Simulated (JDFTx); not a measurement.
# Y (P6_3/mmc) in JDFTx: reference runs, part 2 of 2

JDFTx 1.7.0 (patched build). The steps go on from the part before.

## (3) Single point, PBE (atoms moved at random, drawn with an rms of 0.05 Å)

Input file Y.in:

```
lattice \
    6.8925870670    -3.4462935335     0.0000000000 \
    0.0000000000     5.9691554979     0.0000000000 \
    0.0000000000     0.0000000000    10.8292645298
coords-type Lattice
ion Y      0.6700770000     0.3217800000     0.7512290000 1
ion Y      0.3305060000     0.6741340000     0.2556330000 1

ion-species pseudo/Y.upf
elec-cutoff 36 288
elec-ex-corr gga-PBE
kpoint-folding 8 8 5
elec-smearing Fermi 0.0018374661
elec-n-bands 17
electronic-SCF nIterations 100 energyDiffThreshold 1e-09
electronic-minimize nIterations 30 energyDiffThreshold 1e-7
converge-empty-states yes
forces-output-coords Cartesian

dump-name run.$VAR
dump End Ecomponents EigStats BandEigs Kpoints Forces Stress ElecDensity Dtot KEdensity
```

Potentials or basis: PseudoDojo-SR-PBE-0.5-standard with smoothed tails.

Run with:

```sh
> jdftx -c 1 -i Y.in -o Y.out
```

Output:

```text
*************** JDFTx 1.7.0 (patched build) ***************

Input parsed successfully to the following command list (including defaults):
[... the input with its defaults ...]

---------- Setting up symmetries ----------

Found 24 point-group symmetries of the bravais lattice
Found 2 space-group symmetries with basis
Applied RMS atom displacement 0 bohrs to make symmetries exact.

---------- Initializing the Grid ----------
R =
[      6.89259     -3.44629            0  ]
[            0      5.96916            0  ]
[            0            0      10.8293  ]
unit cell volume = 445.548
G =
[   0.911586   0.526304         -0  ]
[          0    1.05261          0  ]
[          0         -0   0.580204  ]
Minimum fftbox size, Smin = [  56  56  84  ]
Chosen fftbox size, S = [  56  56  84  ]

---------- Initializing tighter grid for wavefunction operations ----------
R =
[      6.89259     -3.44629            0  ]
[            0      5.96916            0  ]
[            0            0      10.8293  ]
unit cell volume = 445.548
G =
[   0.911586   0.526304         -0  ]
[          0    1.05261          0  ]
[          0         -0   0.580204  ]
Minimum fftbox size, Smin = [  40  40  60  ]
Chosen fftbox size, S = [  40  40  60  ]

---------- Exchange Correlation functional ----------
Initalized PBE GGA exchange.
Initalized PBE GGA correlation.

---------- Setting up pseudopotentials ----------
Width of ionic core gaussian charges (only for fluid interactions / plotting) set to 0

Reading pseudopotential file 'pseudo/Y.upf':
  'Y' pseudopotential, 'PBE' functional
  Generated using ONCVPSP code by D. R. Hamann
  11 valence electrons, 4 orbitals, 6 projectors, 1001 radial grid points, with lMax = 2
    4S    l: 0   occupation:  2.0   eigenvalue: -1.763769
    4P    l: 1   occupation:  6.0   eigenvalue: -1.025920
    4D    l: 2   occupation:  1.0   eigenvalue: -0.092453
    5S    l: 0   occupation:  2.0   eigenvalue: -0.150767
  Core radius for overlap checks: 1.53 bohrs.

Initialized 1 species with 2 total atoms.

Folded 1 k-points by 8x8x5 to 320 k-points.

---------- Setting up k-points, bands, fillings ----------
Reduced to 162 k-points under symmetry.
Computing the number of bands and number of electrons
Calculating initial fillings.
nElectrons:  22.000000   nBands: 17   nStates: 162

----- Setting up reduced wavefunction bases (one per k-point) -----
average nbasis = 4596.028 , ideal nbasis = 4596.655

---------- Setting up ewald sum ----------
Optimum gaussian width for ewald sums = 2.714583 bohr.
Real space sum over 1521 unit cells with max indices [  6  6  4  ]
Reciprocal space sum over 2057 terms with max indices [  5  5  8  ]

---------- Allocating electronic variables ----------
Initializing wave functions:  linear combination of atomic orbitals
Y pseudo-atom occupations:   s ( 2 2 )  p ( 6 )  d ( 1 )
	FillingsUpdate:  mu: +0.368276608  nElectrons: 22.000000
LCAOMinimize: Iter:   0  F: -77.0576177239430251  |grad|_K:  7.741e-05  alpha:  1.000e+00
	FillingsUpdate:  mu: +0.368037458  nElectrons: 22.000000
LCAOMinimize: Iter:   1  F: -77.0577150768879306  |grad|_K:  2.681e-05  alpha:  4.614e-01  linmin:  4.255e-03  cgtest: -1.673e-02
	FillingsUpdate:  mu: +0.367878511  nElectrons: 22.000000
LCAOMinimize: Iter:   2  F: -77.0577324116542854  |grad|_K:  1.918e-06  alpha:  6.800e-01  linmin: -6.741e-03  cgtest:  1.320e-01
LCAOMinimize: Encountered beta<0, resetting CG.
	FillingsUpdate:  mu: +0.367876276  nElectrons: 22.000000
LCAOMinimize: Iter:   3  F: -77.0577325153169852  |grad|_K:  3.779e-07  alpha:  7.892e-01  linmin: -2.079e-04  cgtest:  1.719e-03
	FillingsUpdate:  mu: +0.367875553  nElectrons: 22.000000
LCAOMinimize: Iter:   4  F: -77.0577325174803747  |grad|_K:  9.494e-08  alpha:  4.233e-01  linmin:  9.651e-05  cgtest: -1.926e-03
LCAOMinimize: Converged (|Delta F|<1.000000e-06 for 2 iters).

-------- Electronic minimization -----------
Will mix electronic density at each iteration.
	FillingsUpdate:  mu: +0.367875553  nElectrons: 22.000000
	FillingsUpdate:  mu: +0.354465238  nElectrons: 22.000000
SCF: Cycle:  0   F: -77.099393607651564   dF: -4.166e-02   |Residual|: 4.548e-02   |deigs|: 1.168e-02
	FillingsUpdate:  mu: +0.350954359  nElectrons: 22.000000
SCF: Cycle:  1   F: -77.101519778605422   dF: -2.126e-03   |Residual|: 2.810e-02   |deigs|: 9.080e-03
	FillingsUpdate:  mu: +0.347101291  nElectrons: 22.000000
SCF: Cycle:  2   F: -77.102340003261702   dF: -8.202e-04   |Residual|: 9.224e-03   |deigs|: 1.178e-02
	FillingsUpdate:  mu: +0.348320880  nElectrons: 22.000000
SCF: Cycle:  3   F: -77.102333420740223   dF: +6.583e-06   |Residual|: 7.058e-03   |deigs|: 4.336e-03
	FillingsUpdate:  mu: +0.347387741  nElectrons: 22.000000
SCF: Cycle:  4   F: -77.102385574342520   dF: -5.215e-05   |Residual|: 9.082e-04   |deigs|: 2.859e-03
	FillingsUpdate:  mu: +0.347389054  nElectrons: 22.000000
SCF: Cycle:  5   F: -77.102387481753397   dF: -1.907e-06   |Residual|: 7.599e-04   |deigs|: 3.814e-05
	FillingsUpdate:  mu: +0.347481908  nElectrons: 22.000000
SCF: Cycle:  6   F: -77.102389080138551   dF: -1.598e-06   |Residual|: 6.563e-05   |deigs|: 2.923e-04
	FillingsUpdate:  mu: +0.347484965  nElectrons: 22.000000
SCF: Cycle:  7   F: -77.102389552157504   dF: -4.720e-07   |Residual|: 3.245e-05   |deigs|: 1.308e-05
	FillingsUpdate:  mu: +0.347482125  nElectrons: 22.000000
SCF: Cycle:  8   F: -77.102389844668593   dF: -2.925e-07   |Residual|: 4.244e-05   |deigs|: 1.361e-05
	FillingsUpdate:  mu: +0.347487002  nElectrons: 22.000000
SCF: Cycle:  9   F: -77.102390010241109   dF: -1.656e-07   |Residual|: 5.372e-06   |deigs|: 1.652e-05
	FillingsUpdate:  mu: +0.347486648  nElectrons: 22.000000
SCF: Cycle: 10   F: -77.102390088467715   dF: -7.823e-08   |Residual|: 5.942e-06   |deigs|: 9.242e-06
	FillingsUpdate:  mu: +0.347487349  nElectrons: 22.000000
SCF: Cycle: 11   F: -77.102390133487845   dF: -4.502e-08   |Residual|: 2.194e-06   |deigs|: 9.939e-06
	FillingsUpdate:  mu: +0.347487316  nElectrons: 22.000000
SCF: Cycle: 12   F: -77.102390153969210   dF: -2.048e-08   |Residual|: 1.822e-06   |deigs|: 8.544e-06
	FillingsUpdate:  mu: +0.347487303  nElectrons: 22.000000
SCF: Cycle: 13   F: -77.102390164394905   dF: -1.043e-08   |Residual|: 1.133e-06   |deigs|: 8.335e-06
	FillingsUpdate:  mu: +0.347487184  nElectrons: 22.000000
SCF: Cycle: 14   F: -77.102390169164963   dF: -4.770e-09   |Residual|: 1.333e-06   |deigs|: 8.483e-06
	FillingsUpdate:  mu: +0.347487175  nElectrons: 22.000000
SCF: Cycle: 15   F: -77.102390171463924   dF: -2.299e-09   |Residual|: 7.032e-07   |deigs|: 8.269e-06
	FillingsUpdate:  mu: +0.347487187  nElectrons: 22.000000
SCF: Cycle: 16   F: -77.102390172522789   dF: -1.059e-09   |Residual|: 3.192e-07   |deigs|: 7.796e-06
	FillingsUpdate:  mu: +0.347487193  nElectrons: 22.000000
SCF: Cycle: 17   F: -77.102390173031608   dF: -5.088e-10   |Residual|: 1.873e-07   |deigs|: 7.632e-06
	FillingsUpdate:  mu: +0.347487193  nElectrons: 22.000000
SCF: Cycle: 18   F: -77.102390173276959   dF: -2.454e-10   |Residual|: 1.103e-07   |deigs|: 7.564e-06
SCF: Converged (|Delta E|<1.000000e-09 for 2 iters).

Setting wave functions to eigenvectors of Hamiltonian
Converging empty states (this may take a while):
EmptyStates: None of the convergence criteria satisfied.
|deigs|: 3.102e-04

# Stress tensor in Cartesian coordinates [Eh/a0^3]:
[  6.91608e-06 -6.21432e-06  6.90536e-07  ]
[ -6.21432e-06 -5.92785e-06 -7.08838e-07  ]
[  6.90536e-07 -7.08838e-07  1.20527e-05  ]

# Ionic positions in lattice coordinates:
ion Y   0.670077000000000   0.321780000000000   0.751229000000000 1
ion Y   0.330506000000000   0.674134000000000   0.255633000000000 1

# Forces in Cartesian coordinates:
force Y  -0.001159638661014   0.001290573387984   0.001637729971038 1
force Y   0.001159638661014  -0.001290573387984  -0.001637729971038 1

# Energy components:
   Eewald =      -57.6300869660894648
       EH =       13.2296535507048212
     Eloc =      -52.8812412606062949
      Enl =        8.5311031679440017
      Exc =      -15.8863076758648685
 Exc_core =        4.4942131957643152
       KE =       23.0417390237444906
-------------------------------------
     Etot =      -77.1009269644029871
       TS =        0.0014632088739703
-------------------------------------
        F =      -77.1023901732769588

IonicMinimize: Iter:   0  F: -77.102390173276959  |grad|_K:  1.377e-03
IonicMinimize: None of the convergence criteria satisfied after 0 iterations.

#--- Lowdin population analysis ---
# oxidation-state Y +0.061 +0.061

Dumping 'run.eigStats' ...
	eMin: -1.220660 at state 0 ( [ +0.000000 +0.000000 +0.000000 ] spin 0 )
	HOMO: +0.347466 at state 44 ( [ +0.125000 +0.500000 -0.400000 ] spin 0 )
	mu  : +0.347487
	LUMO: +0.347551 at state 34 ( [ +0.125000 +0.250000 -0.400000 ] spin 0 )
	eMax: +0.545342 at state 18 ( [ +0.000000 +0.500000 +0.000000 ] spin 0 )
	HOMO-LUMO gap: +0.000085
	Optical gap  : +0.001788 at state 78 ( [ +0.250000 +0.375000 +0.400000 ] spin 0 )
WARNING: the last solve of the electrons (or of bands or displaced states from it) ended unconverged.
Done!
```

Results:

```yaml
Free_energy: -2098.0629 eV
Pressure: -0.1 GPa
Largest_force: 0.123 eV/Å
Band_gap_on_the_k_mesh: none (metal or under the smearing width)
```

Forces on the atoms (eV/Å):
```
Y   -0.060  0.066  0.084
Y    0.060 -0.066 -0.084
```

Stress tensor (GPa, compression positive):
```
-0.20  0.18 -0.02
 0.18  0.17  0.02
-0.02  0.02 -0.35
```

Levels at points of the mesh, in eV from the Fermi level:
```
           k point  band 9  band 10  band 11  band 12  band 13  band 14
(0.00, 0.00, 0.00)   -4.63    -1.83     0.86     1.73     1.80     2.00
(0.00, 0.50, 0.00)   -1.60    -1.17    -0.73    -0.10     1.25     1.52
(0.50, 0.00, 0.00)   -1.63    -1.16    -0.77    -0.10     1.34     1.51
(0.50, 0.50, 0.00)   -1.71    -1.16    -0.88    -0.09     1.45     1.58
```

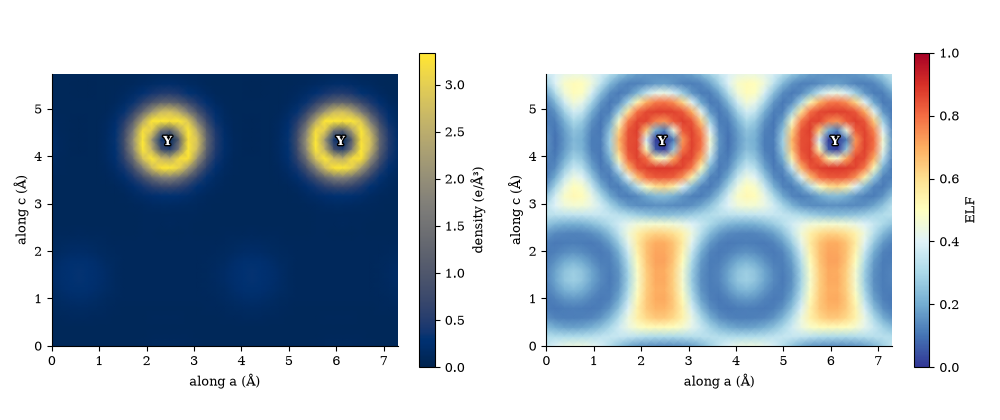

Density (left) and ELF (right) in the ac plane at y = 0.322 (fractional), which holds Y. Only atoms in the plane are labelled. Both are smooth PAW fields of the valence electrons: close to the nuclei they are not physical.

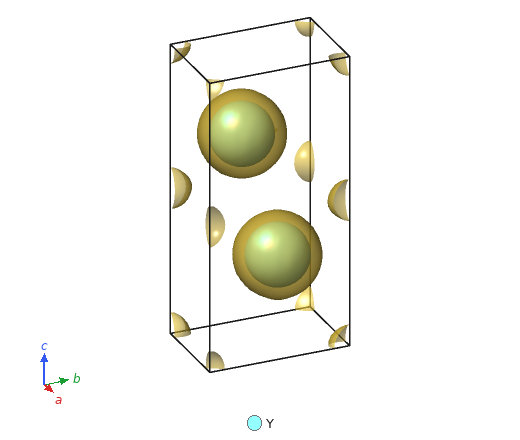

Surface of ELF = 0.73, just under the lower of the main maxima, in one cell; it is cut at the cell's faces.

The highest ELF values outside the cores: 0.79 between the atoms, 2.5 Å from Y.

Caveat: the empty levels aren't tightly converged.
